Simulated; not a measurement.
A series of calculations on WS$_{2}$ and related structures

### Relaxation

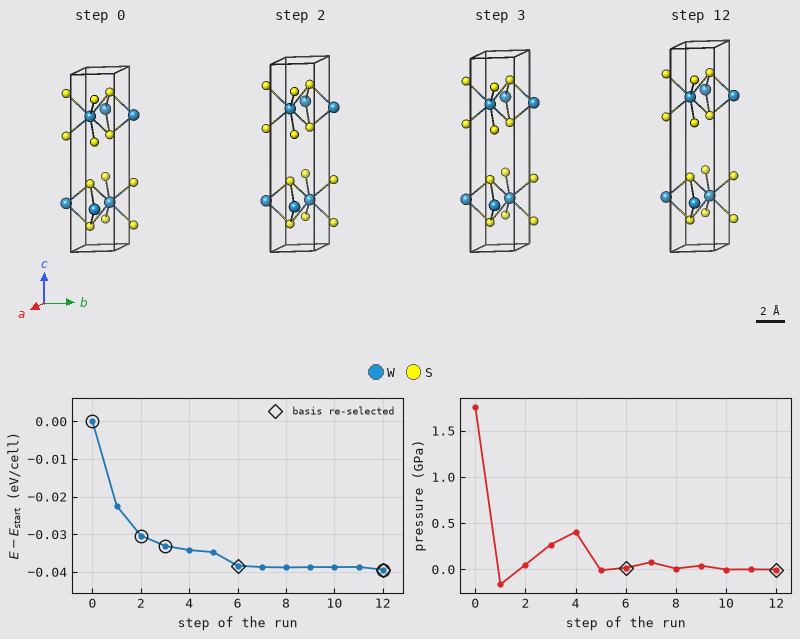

Frames of a relaxation of solid WS2 (set up in P6_3/mmc), marked on the history of the run. A ball-and-stick model of the cell of the calculation, seen slightly off an axis.

Level of theory: DFT PBE, scalar-relativistic, plane waves, PAW. Settings: plane-wave cutoff 420 eV; k-point mesh 12 × 12 × 2; occupations gaussian; smearing width 0.02 eV; no spin polarisation; cell and atoms relaxed; force threshold 0.005 eV/Å; at most 80 steps.

> Describe the path.

The energy falls by 39.4 meV per cell of the calculation in 10 accepted moves (12 points after the start). The largest force component goes from 0.2 to under 0.0001 eV/Å. Pressure: 1.76 GPa at the start and 0.00 GPa at the end. At 2 points the geometry stayed and the basis and grid were re-selected for the new cell (energy shift of 3.6 meV per cell of the calculation at most each time). The largest moves relative to the cell, 0.22 Å, are those of S atoms. W stays in place. The drawn cell changes as follows: a = b 3.184 → 3.188 Å (+0.1 %), c 12.978 → 14.871 Å (+14.6 %); the volume changes by +14.8 %. Among the contacts that change: S–W 2.411 → 2.420 Å. The space group stays P6_3/mmc (No. 194). Energy changes below include the shifts from bases selected anew. From step 0 to 2: S atoms move most (0.08 Å), volume +6.1 %, energy −30.3 meV per cell of the calculation. From step 2 to 3: S atoms move most (0.06 Å), volume +3.5 %, energy −2.7 meV per cell of the calculation. From step 3 to 12: S atoms move most (0.07 Å), volume +4.6 %, energy −6.3 meV per cell of the calculation.

### Relaxation

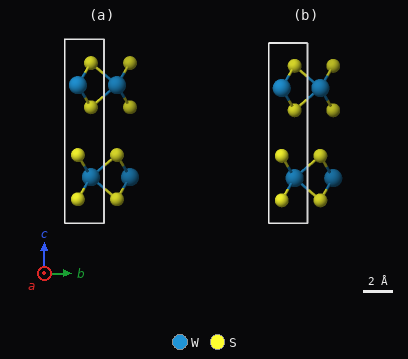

The structure of solid WS₂ (set up in P6_3/mmc) before (left) and after (right) a relaxation, at one scale.

A ball-and-stick model of the cell of the calculation, repeated 1 × 2 × 1 with one cell outlined, seen along the a axis.

These are results of DFT PBEsol, scalar-relativistic, plane waves, PAW, not measurements. Settings: plane-wave cutoff 420 eV; k-point mesh 12 × 12 × 2; occupations gaussian; smearing width 0.02 eV; no spin polarisation; cell and atoms relaxed; force threshold 0.005 eV/Å; at most 80 steps.

Summarise the run.

Answer. The largest moves relative to the cell, 0.041 Å, are those of S atoms. W stays in place. The drawn cell changes as follows: a = b 3.184 → 3.146 Å (−1.2 %), c 12.978 → 12.705 Å (−2.1 %); the volume changes by −4.4 %. Near-neighbour distances that change, for instance: W–W 3.184 → 3.146 Å, S–W 2.411 → 2.399 Å. The space group stays P6_3/mmc (No. 194). After 3 accepted moves (5 points after the start) the energy has fallen by 33.2 meV per cell of the calculation. The largest force component goes from 0.11 to 0.0025 eV/Å. Pressure: −2.92 GPa at the start and −0.01 GPa at the end. The line search rejected the trial step at point 1 of the run, counted from 0. The SCF was repeated once at an unchanged geometry on a basis and grid sized afresh for the cell, which shifted the energy by 0.7 meV per cell of the calculation at most. Cost: 64 s on 4 threads of AMD EPYC (Zen 3), on a shared host, peak memory 0.53 GiB.

### Defect

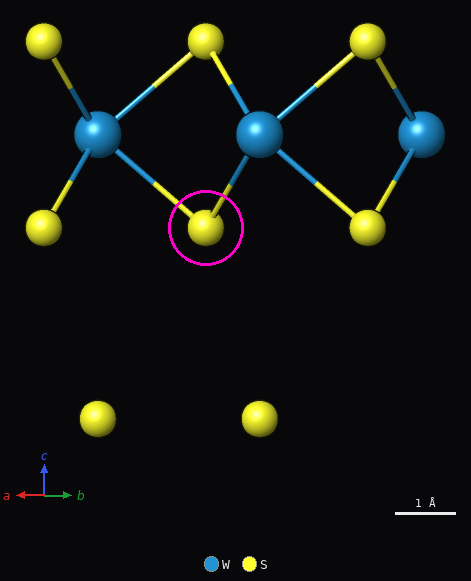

Perfect WS2. Style: ball-and-stick. Shown: the atoms within 4.6 Å of one point, in a slice 5.0 Å thick across the line of sight, along [110].

Level of theory: DFT PBEsol, scalar-relativistic, plane waves, PAW. Set-up: plane-wave cutoff 420 eV; k-point mesh 2 × 2 × 2; occupations gaussian; smearing width 0.01 eV; mesh shifted by (0.5, 0.5, 0.5); collinear spin. The cell is small and the k-mesh coarse, so the numbers are rough. A uniform background neutralises the charged cell. The axes drawn are those of the host's conventional cell.

A sulfur atom is taken out (a vacancy) at the ringed place, in charge state −1. The supercell has 36 sites, and the atoms are relaxed at the host's cell.

Predict the relaxed surroundings of the defect.

Answer. Around the empty S site the host had 3 W at 2.40 Å; after relaxation the nearest atoms are 3 W at 2.37 to 2.39 Å. Of the host's atoms, a sulfur atom moves furthest from its site, by 0.07 Å. The cell ends without a net magnetic moment.

The relaxed defect, seen from the same direction:

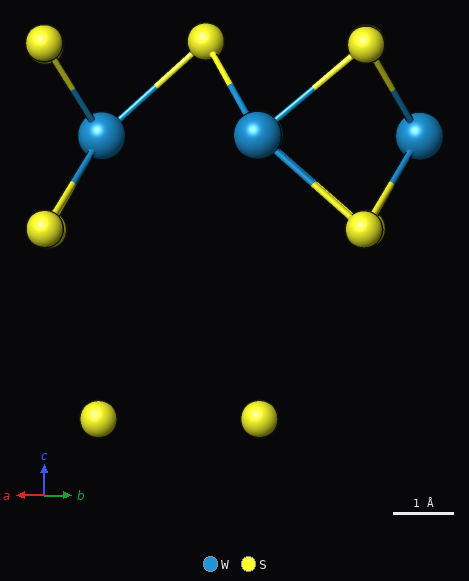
